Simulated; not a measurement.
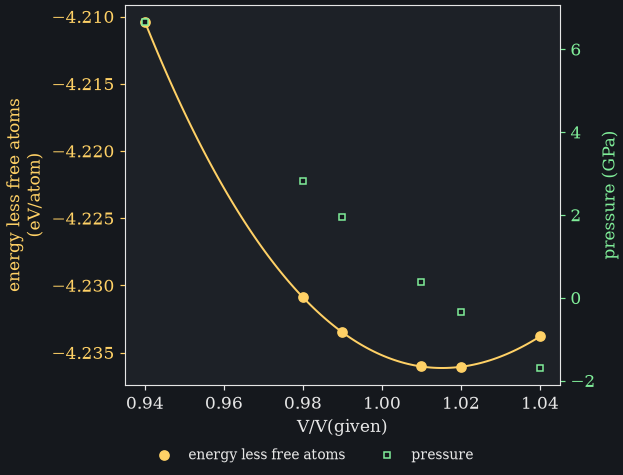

How it was computed, with an electronic-structure code: periodic Kohn-Sham DFT of a crystal at fixed atoms, scaled to the stated factor times the given cell; pressure positive in compression, energy less spherical unpolarised free atoms. Level: PBE.

- method: all-electron LAPW
- relativity: scalar
- k mesh: 8×8×8
- occupations: Fermi–Dirac
- smearing width: 0.01 eV
- basis error target: 0.25 (meV/atom)
- nucleus: Gaussian

The given structure:
```yaml
crystal:
  lattice:
    - [0.00000, 2.60170, 2.60170]
    - [2.60170, 0.00000, 2.60170]
    - [2.60170, 2.60170, 0.00000]
  atoms:
    - { symbol: Mg, position: [0.00000, 0.00000, 0.00000] }
    - { symbol: S, position: [0.50000, 0.50000, 0.50000] }
```

Caption: Energy less free atoms and pressure against V/V(given) for MgS, space group Fm-3m (No. 225).

V(given) is 17.61 Å³/atom.

A third-order Birch–Murnaghan fit gives V0 = 17.88 Å³/atom, B0 = 73.6 GPa and B′ = 4.2. The energy less free atoms is −4.2104 eV/atom at V/V(given) 0.94 and −4.2338 eV/atom at 1.04; the lowest computed point is at V/V(given) 1.02 (−4.2361 eV/atom), and no other minimum shows. The pressure falls from 6.658 GPa at V/V(given) 0.94 to −1.697 GPa at 1.04, and changes sign near 1.02.

Timing: 6 timed runs behind this (inputs of 2 atoms) needed 4.6 to 5 s of wall time each (median 4.8 s), on one thread of Arm Neoverse V2. Launch command: `dft run input.yaml --threads 1 --pin off --max-ram 3072MiB --backend cpu --events-out ev --progress --plain --runs-dir out`. The hosts were shared, so the times are rough. The program was a development build.
